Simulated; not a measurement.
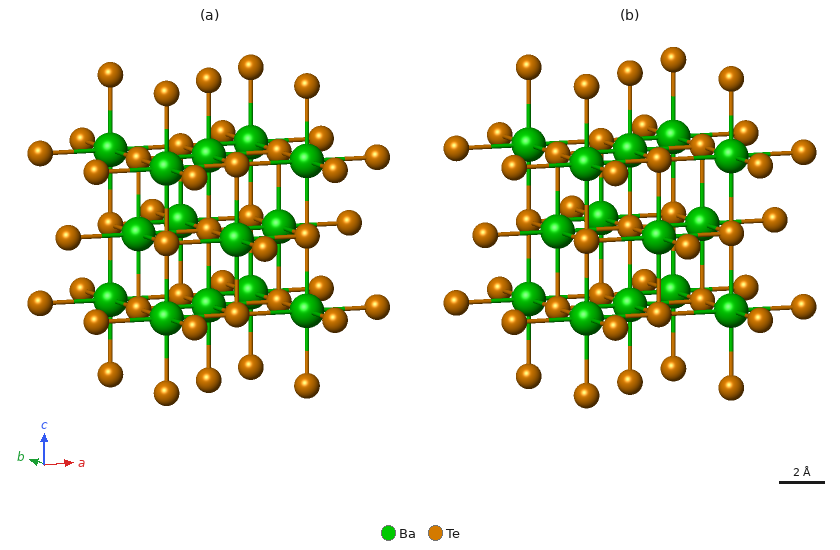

Left: a symmetric starting cell of BaTe. Right: the same structure after one change, at the same scale. Style: ball-and-stick. Shown: the conventional cell (4 times the calculation's cell), slightly off an axis. Lengths and directions refer to the drawn axes.

Computed with DFT r2SCAN, scalar-relativistic, plane waves, PAW. Settings: plane-wave cutoff 500 eV; k-point mesh 8 × 8 × 8; occupations gaussian; smearing width 0.02 eV; no spin polarisation.

### What distinguishes the right structure from the left one?

All lengths are scaled by +3.1 % (volume +9.5 %), the atoms keeping their fractional coordinates. No relaxation follows. The starting cell wasn't computed here and needn't be at equilibrium, so the pressure needn't be due to the change alone.

### What does the change do?

Near-neighbour distances before and after: Ba–Te 3.410 → 3.514 Å. The space group stays Fm-3m (No. 225). The pressure is 0.5 GPa (not all of it need come from the change, since the unchanged cell can be under pressure at this level too). All forces vanish by symmetry.

Run time: the r2SCAN single point behind this (2 atoms in its input) took 15 s of wall time on one thread (processor not recorded). The command was `dft run input.yaml --threads 1 --pin off --max-ram 1331MiB --backend cpu --events-out ev --progress --plain --runs-dir out`. The program was a development build.
